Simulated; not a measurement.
## Ta₂Si: geometry relaxation (part 1 of 2)

- system: Ta₂Si (P-3m1, 3 atoms in the cell)
- method: DFT PBEsol, scalar-relativistic, plane waves, PAW, no spin polarisation

The structure was made by swapping elements on the sites of another compound; it need not be a known phase. It belongs to a series of runs on one base structure; here: C -> Si on all its sites, cell and atoms relaxed. Figures and captions count atoms from 1; the log counts them from 0 in places.

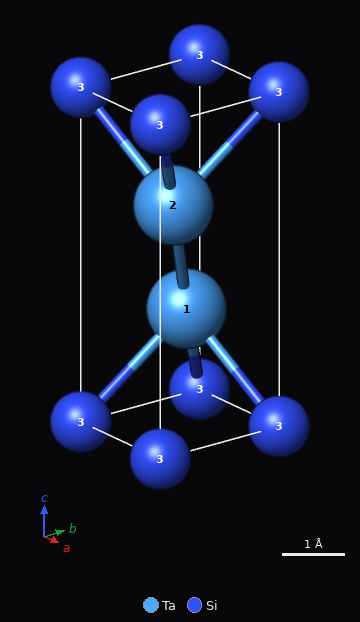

**Figure 1.** The input geometry (ball-and-stick view of the cell of the calculation, seen slightly off an axis; atoms are numbered from 1 in the order of the input). An atom can appear more than once, as a periodic image.

## Key numbers

| quantity | value |
| --- | --- |
| outcome | converged |
| space group (tolerance 0.01 Å) | P-3m1 (164) |
| electrons treated | 30 |
| free energy | −20234.5571 eV |
| Fermi energy | 15.985 eV |
| gap on the k-point mesh | none (metallic) |
| pressure | 0.00 GPa |
| final volume | 51.47 Å³ |
| largest force (length of the vector) at the end | under 0.001 eV/Å |
| final cell | a = 3.290 Å, b = 3.290 Å, c = 5.492 Å, α = 90.00°, β = 90.00°, γ = 120.00° |
| hardware | 1 thread of Arm Neoverse V2, 24 GiB of memory available, shared host |
| wall time | 31 s |
| peak memory | 0.4 GiB |

Spin–orbit coupling is left out, which matters for Ta.

## Input
```yaml
crystal:
  lattice:
    - [3.2596821433, 0.0, 0.0]
    - [-1.6298410716, 2.8229675444, 0.0]
    - [0.0, 0.0, 5.5794093001]
  atoms:
    - { symbol: Ta, position: [0.3333333333, 0.6666666667, 0.3104850279] }
    - { symbol: Ta, position: [0.6666666667, 0.3333333333, 0.6895149721] }
    - { symbol: Si, position: [0.0, 0.0, 0.0] }
basis:
  ecutwfc: 420
kpoints:
  mp_grid: { grid: [12, 12, 8] }
hamiltonian:
  xc: pbesol
scf:
  occupations: { method: gaussian, width: 0.1 }
output:
  forces: true
  stress: true
  eigenvalues: true
relax:
  adjacent_minimum: "off"
  f_tol: 0.01
  max_steps: 60
  cell: { stress_tol: 0.1 }
```

Run as:
```bash
dft run input.yaml --threads 1 --pin off --max-ram 2560MiB --backend cpu --events-out ev --progress --plain --runs-dir out
```

## What the program printed
```
Engine: dft, aarch64-unknown-linux-gnu
Pseudopotentials: kind: paw
Pseudopotential: Ta, paw, valence charge 13, recommended cutoff 420 eV (normal), Ta.paw
Pseudopotential: Si, paw, valence charge 4, recommended cutoff 420 eV (normal), Si.paw
Functional definition: PBEsol
  exchange = pbesol_x
  correlation = pbesol_c
Crystal: 3 atoms, lattice volume = 51.342 Å³
Basis set: ecut = 420 eV, 1039 PW (Γ), exchange–correlation on 48×48×80 points (8 copies of the dense FFT grid, shifted against one another)
Bands: 19, of which v1, the nominal top of the filled ones, is band 15 counted from 1 (14 counted from 0)
Symmetry: 12 space group operations
Space group: P-3m1 (ITA 164), of the structure as read, at distance tolerance 3.7e-5 Å
k-points: 131 of 1152
Non-local potential: Ta, projectors of the file, l = 0: 3, l = 1: 2, l = 2: 2, l = 3: 1
Non-local potential: Si, projectors of the file, l = 0: 2, l = 1: 2, l = 2: 2
PAW form: soft (Blöchl's): semilocal exchange-correlation on the pseudo side does not see the compensation charge
PAW frozen core: Ta, regenerated for the run's functional, and the local potential with it (the file was generated under x = pbe(κ = 0.804, μ = 0.2195149727645171), c = pbe(β = 0.06672455060314922))
PAW frozen core: Si, regenerated for the run's functional, and the local potential with it (the file was generated under x = pbe(κ = 0.804, μ = 0.2195149727645171), c = pbe(β = 0.06672455060314922))
PAW one-centre angular grid: Ta, 590 points (default); XC on 64 Gauss nodes
PAW one-centre angular grid: Si, 110 points (default); XC on 64 Gauss nodes
Initial density: superposition of atomic densities (neutral atoms: chi_scale 0, normalization atom), corrected by the library's trained network
Initial wavefunctions: pseudopotential atomic-orbital guess
Functional: x = pbesol(κ = 0.804, μ = 0.12345679012345678), c = pbesol(β = 0.046)
SCF iter   1: F=—  HF=-20234.553516 eV  |F-HF|=—  |Δ(HF+E_count)|=         —  Δρ=5.17e-3  dr2=1.63e-2  ethr=1.77e-3  ⟨swp⟩=5.0  Hψ=12200  notcnv=0
preconditioner: auto → Kerker (q_TF=auto, 2.495 Å⁻¹)  [metal: Δε(μ)=0.023 eV  Ē_g=5.374 eV  σ=0.100 eV  W_gap=0.13  n_scr=22 (ndim 8)  ℏωp=19.4 eV  f_vac=0.000  D(μ)=1.33/eV (n_scr^D=2)]
SCF iter   2: F=—  HF=-20234.551362 eV  |F-HF|=—  |Δ(HF+E_count)|=   2.15e-3  Δρ=3.05e-3  dr2=5.64e-3  ethr=5.44e-5  ⟨swp⟩=1.0  Hψ=3539  notcnv=0
SCF iter   3: F=—  HF=-20234.550179 eV  |F-HF|=—  |Δ(HF+E_count)|=   1.18e-3  Δρ=3.21e-4  dr2=5.53e-5  ethr=1.88e-5  ⟨swp⟩=2.0  Hψ=3338  notcnv=0
SCF iter   4: F=—  HF=-20234.550153 eV  |F-HF|=—  |Δ(HF+E_count)|=   2.66e-5  Δρ=6.24e-5  dr2=2.25e-6  ethr=1.84e-7  ⟨swp⟩=2.1  Hψ=3329  notcnv=0
iter 5 did not close the SCF: its close was put off for the readings that it lacked (scf_convergence_deferred on its scf_iter line)
SCF iter   5: F=-20234.550152 eV  HF=-20234.550152 eV  |F-HF|=2.98e-8  |Δ(HF+E_count)|=   4.73e-7  Δρ=9.84e-6  dr2=6.13e-8  ethr=7.50e-9  ⟨swp⟩=2.2  Hψ=3299  notcnv=0
SCF iter   6: F=-20234.550152 eV  HF=-20234.550152 eV  |F-HF|=7.75e-10  |Δ(HF+E_count)|=   9.58e-9  Δρ=2.02e-6  dr2=1.95e-9  ethr=2.04e-10  ⟨swp⟩=2.9  Hψ=9047  notcnv=0
SCF 1 converged in 6 iterations: F = -20234.550152 eV  dr2 = 1.95e-9
  greatest PAW one-centre occupation: 1.000 electrons in one spin orbital (limit 2), on the Ta atom at site 1 (counted from 0), in its partial waves of l = 0
relax step   1: F+E_penalty+E_count = -20234.55015239 eV  Δ(F+E_penalty+E_count) = +0.000e0 eV  max|allowed force component| = 1.071e-1 eV/Å  Δτ_max = 0.0000 Å  P = -0.018 GPa  Ω = 51.342 Å³  (6 SCF iters, dr2 threshold 1.00e-7 eV, accepted)
Crystal: 3 atoms, lattice volume = 51.605 Å³
Basis set: ecut = 420 eV, 1003 PW (Γ), exchange–correlation on 48×48×80 points (8 copies of the dense FFT grid, shifted against one another)
Initial density: handed on by an earlier stage of this run
Initial wavefunctions: those handed on with the density
iter 1 solved again at ethr=2.79e-5 eV; its pass at ethr=3.10e-3 eV (dr2=8.38e-3 eV) is discarded
SCF iter   1: F=—  HF=-20234.547735 eV  |F-HF|=—  |Δ(HF+E_count)|=         —  Δρ=3.76e-3  dr2=8.52e-3  ethr=2.79e-5  ⟨swp⟩=1.3  Hψ=15549  notcnv=0
preconditioner: auto → Kerker (q_TF=auto, 2.492 Å⁻¹)  [metal: Δε(μ)=0.018 eV  Ē_g=5.396 eV  σ=0.100 eV  W_gap=0.10  n_scr=22 (ndim 8)  ℏωp=19.3 eV  f_vac=0.000  D(μ)=1.44/eV (n_scr^D=8)]
SCF iter   2: F=—  HF=-20234.546483 eV  |F-HF|=—  |Δ(HF+E_count)|=   1.25e-3  Δρ=2.07e-3  dr2=2.22e-3  ethr=2.79e-5  ⟨swp⟩=1.3  Hψ=2532  notcnv=0
SCF iter   3: F=—  HF=-20234.546037 eV  |F-HF|=—  |Δ(HF+E_count)|=   4.46e-4  Δρ=2.63e-4  dr2=2.53e-5  ethr=7.41e-6  ⟨swp⟩=2.0  Hψ=3216  notcnv=0
SCF iter   4: F=—  HF=-20234.546028 eV  |F-HF|=—  |Δ(HF+E_count)|=   8.31e-6  Δρ=3.43e-5  dr2=4.69e-7  ethr=8.44e-8  ⟨swp⟩=2.3  Hψ=3227  notcnv=0
SCF iter   5: F=-20234.546028 eV  HF=-20234.546028 eV  |F-HF|=5.01e-9  |Δ(HF+E_count)|=   4.31e-8  Δρ=5.02e-6  dr2=1.38e-8  ethr=1.00e-9  ⟨swp⟩=5.1  Hψ=10245  notcnv=0
SCF 2 converged in 5 iterations: F = -20234.546028 eV  dr2 = 1.38e-8
relax step   2: F+E_penalty+E_count = -20234.54602816 eV  Δ(F+E_penalty+E_count) = +4.124e-3 eV  max|allowed force component| = 4.172e-1 eV/Å  Δτ_max = 0.0152 Å  P = -0.095 GPa  Ω = 51.605 Å³  energy of the carried Pulay correction = -7.629e-5 eV  (5 SCF iters, dr2 threshold 3.00e-7 eV, rejected (line search))
Crystal: 3 atoms, lattice volume = 51.544 Å³
iter 1 solved again at ethr=2.28e-5 eV; its pass at ethr=3.10e-3 eV (dr2=6.84e-3 eV) is discarded
SCF iter   1: F=—  HF=-20234.557496 eV  |F-HF|=—  |Δ(HF+E_count)|=         —  Δρ=2.43e-3  dr2=6.45e-3  ethr=2.28e-5  ⟨swp⟩=1.1  Hψ=14998  notcnv=0
preconditioner: auto → Kerker (q_TF=auto, 2.493 Å⁻¹)  [metal: Δε(μ)=0.014 eV  Ē_g=5.389 eV  σ=0.100 eV  W_gap=0.08  n_scr=22 (ndim 8)  ℏωp=19.4 eV  f_vac=0.000  D(μ)=1.54/eV (n_scr^D=10)]
SCF iter   2: F=—  HF=-20234.556602 eV  |F-HF|=—  |Δ(HF+E_count)|=   8.95e-4  Δρ=1.25e-3  dr2=1.52e-3  ethr=2.15e-5  ⟨swp⟩=1.5  Hψ=2600  notcnv=0
SCF iter   3: F=—  HF=-20234.556303 eV  |F-HF|=—  |Δ(HF+E_count)|=   2.99e-4  Δρ=1.99e-4  dr2=3.25e-5  ethr=5.07e-6  ⟨swp⟩=2.0  Hψ=3114  notcnv=0
SCF iter   4: F=—  HF=-20234.556285 eV  |F-HF|=—  |Δ(HF+E_count)|=   1.76e-5  Δρ=4.21e-5  dr2=8.45e-7  ethr=1.08e-7  ⟨swp⟩=2.0  Hψ=3314  notcnv=0
SCF iter   5: F=—  HF=-20234.556286 eV  |F-HF|=—  |Δ(HF+E_count)|=   1.15e-6  Δρ=5.48e-6  dr2=3.38e-8  ethr=2.82e-9  ⟨swp⟩=2.0  Hψ=3403  notcnv=0
SCF iter   6: F=—  HF=-20234.556286 eV  |F-HF|=—  |Δ(HF+E_count)|=   7.59e-9  Δρ=1.11e-6  dr2=1.45e-9  ethr=1.13e-10  ⟨swp⟩=2.2  Hψ=3413  notcnv=0
SCF iter   7: F=-20234.556286 eV  HF=-20234.556286 eV  |F-HF|=1.82e-11  |Δ(HF+E_count)|=  4.26e-10  Δρ=1.88e-7  dr2=1.91e-11  ethr=1.00e-12  ⟨swp⟩=5.0  Hψ=9218  notcnv=0
SCF 3 converged in 7 iterations: F = -20234.556286 eV  dr2 = 1.91e-11
relax step   3: F+E_penalty+E_count = -20234.55628648 eV  Δ(F+E_penalty+E_count) = -6.134e-3 eV  max|allowed force component| = 7.005e-2 eV/Å  Δτ_max = 0.0030 Å  P = -0.352 GPa  Ω = 51.544 Å³  energy of the carried Pulay correction = -5.854e-5 eV  (7 SCF iters, accepted)
Crystal: 3 atoms, lattice volume = 51.422 Å³
iter 1 solved again at ethr=2.42e-6 eV; its pass at ethr=3.10e-3 eV (dr2=7.25e-4 eV) is discarded
SCF iter   1: F=—  HF=-20234.557062 eV  |F-HF|=—  |Δ(HF+E_count)|=         —  Δρ=6.46e-4  dr2=7.59e-4  ethr=2.42e-6  ⟨swp⟩=2.0  Hψ=14493  notcnv=0
preconditioner: auto → Kerker (q_TF=auto, 2.494 Å⁻¹)  [metal: Δε(μ)=0.006 eV  Ē_g=5.398 eV  σ=0.100 eV  W_gap=0.03  n_scr=22 (ndim 8)  ℏωp=19.4 eV  f_vac=0.000  D(μ)=1.53/eV (n_scr^D=10)]
SCF iter   2: F=—  HF=-20234.556963 eV  |F-HF|=—  |Δ(HF+E_count)|=   9.89e-5  Δρ=3.27e-4  dr2=1.85e-4  ethr=2.42e-6  ⟨swp⟩=1.5  Hψ=2614  notcnv=0
SCF iter   3: F=—  HF=-20234.556916 eV  |F-HF|=—  |Δ(HF+E_count)|=   4.66e-5  Δρ=6.35e-5  dr2=8.25e-6  ethr=6.17e-7  ⟨swp⟩=2.1  Hψ=3114  notcnv=0
SCF iter   4: F=-20234.556914 eV  HF=-20234.556915 eV  |F-HF|=9.11e-8  |Δ(HF+E_count)|=   1.90e-6  Δρ=1.88e-5  dr2=1.81e-7  ethr=1.00e-9  ⟨swp⟩=4.4  Hψ=11464  notcnv=0
SCF 4 converged in 4 iterations: F = -20234.556914 eV  dr2 = 1.81e-7
relax step   4: F+E_penalty+E_count = -20234.55691441 eV  Δ(F+E_penalty+E_count) = -6.279e-4 eV  max|allowed force component| = 2.964e-2 eV/Å  Δτ_max = 0.0036 Å  P = +0.126 GPa  Ω = 51.422 Å³  energy of the carried Pulay correction = -2.342e-5 eV  (4 SCF iters, dr2 threshold 3.00e-7 eV, accepted)
Crystal: 3 atoms, lattice volume = 51.470 Å³
iter 1 solved again at ethr=1.77e-6 eV; its pass at ethr=3.10e-3 eV (dr2=5.30e-4 eV) is discarded
SCF iter   1: F=—  HF=-20234.557146 eV  |F-HF|=—  |Δ(HF+E_count)|=         —  Δρ=5.25e-4  dr2=5.55e-4  ethr=1.77e-6  ⟨swp⟩=2.0  Hψ=14476  notcnv=0
preconditioner: auto → Kerker (q_TF=auto, 2.494 Å⁻¹)  [metal: Δε(μ)=0.019 eV  Ē_g=5.399 eV  σ=0.100 eV  W_gap=0.11  n_scr=22 (ndim 8)  ℏωp=19.4 eV  f_vac=0.000  D(μ)=1.52/eV (n_scr^D=10)]
SCF iter   2: F=—  HF=-20234.557074 eV  |F-HF|=—  |Δ(HF+E_count)|=   7.15e-5  Δρ=2.63e-4  dr2=1.39e-4  ethr=1.77e-6  ⟨swp⟩=1.5  Hψ=2612  notcnv=0
SCF iter   3: F=—  HF=-20234.557045 eV  |F-HF|=—  |Δ(HF+E_count)|=   2.88e-5  Δρ=5.32e-5  dr2=6.11e-6  ethr=4.64e-7  ⟨swp⟩=2.1  Hψ=3093  notcnv=0
SCF iter   4: F=—  HF=-20234.557034 eV  |F-HF|=—  |Δ(HF+E_count)|=   1.08e-5  Δρ=1.68e-5  dr2=1.71e-7  ethr=2.04e-8  ⟨swp⟩=2.0  Hψ=3230  notcnv=0
SCF iter   5: F=-20234.557034 eV  HF=-20234.557034 eV  |F-HF|=1.86e-9  |Δ(HF+E_count)|=   3.89e-8  Δρ=2.30e-6  dr2=3.56e-9  ethr=2.28e-10  ⟨swp⟩=4.6  Hψ=8743  notcnv=0
SCF 5 converged in 5 iterations: F = -20234.557034 eV  dr2 = 3.56e-9
relax step   5: F+E_penalty+E_count = -20234.55703443 eV  Δ(F+E_penalty+E_count) = -1.200e-4 eV  max|allowed force component| = 1.221e-4 eV/Å  Δτ_max = 0.0027 Å  P = +0.002 GPa  Ω = 51.470 Å³  energy of the carried Pulay correction = -3.712e-5 eV  (5 SCF iters, dr2 threshold 6.83e-8 eV, accepted)
Initial wavefunctions: pseudopotential atomic-orbital guess (no wavefunctions were taken with the density)
iter 1 solved again at ethr=8.03e-9 eV; its pass at ethr=3.10e-3 eV (dr2=2.41e-6 eV) is discarded
```
